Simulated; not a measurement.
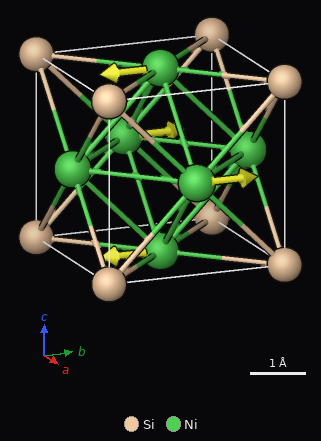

The lowest optical mode of a crystal of SiNi$_{3}$, space group Pm-3m (No. 221), at the zone centre. The yellow arrows give the relative displacements of the atoms. The picture is a ball-and-stick view of the cell of the calculation, seen slightly off an axis.

The calculation used DFT PBE, scalar-relativistic, plane waves, PAW.

Input
```yaml
crystal:
  lattice:
    - [3.5084773628, 0.0, 0.0]
    - [0.0, 3.5084773628, 0.0]
    - [0.0, 0.0, 3.5084773628]
  atoms:
    - { symbol: Si, position: [0.0, 0.0, 0.0] }
    - { symbol: Ni, position: [0.0, 0.5, 0.5] }
    - { symbol: Ni, position: [0.5, 0.0, 0.5] }
    - { symbol: Ni, position: [0.5, 0.5, 0.0] }
basis:
  ecutwfc: 420
kpoints:
  mp_grid: { grid: [14, 14, 14] }
hamiltonian:
  xc: pbe
scf:
  occupations: { method: fermi_dirac, width: 0.15 }
output:
  eigenvalues: true
phonons:
  method: dfpt
  eigenvectors: true
  qmesh: [2, 2, 2]
  temperatures: { t_max: 1000, t_step: 100 }
  qpath:
    path:
      - [[0.0, 0.0, 0.0], [0.0, 0.5, 0.0], [0.5, 0.5, 0.0], [0.0, 0.0, 0.0], [0.5, 0.5, 0.5], [0.0, 0.5, 0.0]]
      - [[0.5, 0.5, 0.5], [0.5, 0.5, 0.0]]
    npoints: 8
```

Launched with:
```bash
dft run input.yaml --threads 1 --pin off --max-ram 2560MiB --backend cpu --events-out ev --progress --plain --runs-dir out
```

The frequencies depend somewhat on the k-mesh and the smearing.

Q: Is the structure stable against all modes at this point?

A: Yes: this softest mode has a real frequency, and so have all others here. That speaks for this wave vector alone: the rest of the zone isn't judged here. This is the T₂u mode (triply degenerate; one member of the set is drawn) at 190 cm⁻¹, the lowest optical level, silent by symmetry (neither infrared- nor Raman-active). The Si atoms stay at rest; atoms of one kind move against one another, with no net shift of their sublattice.
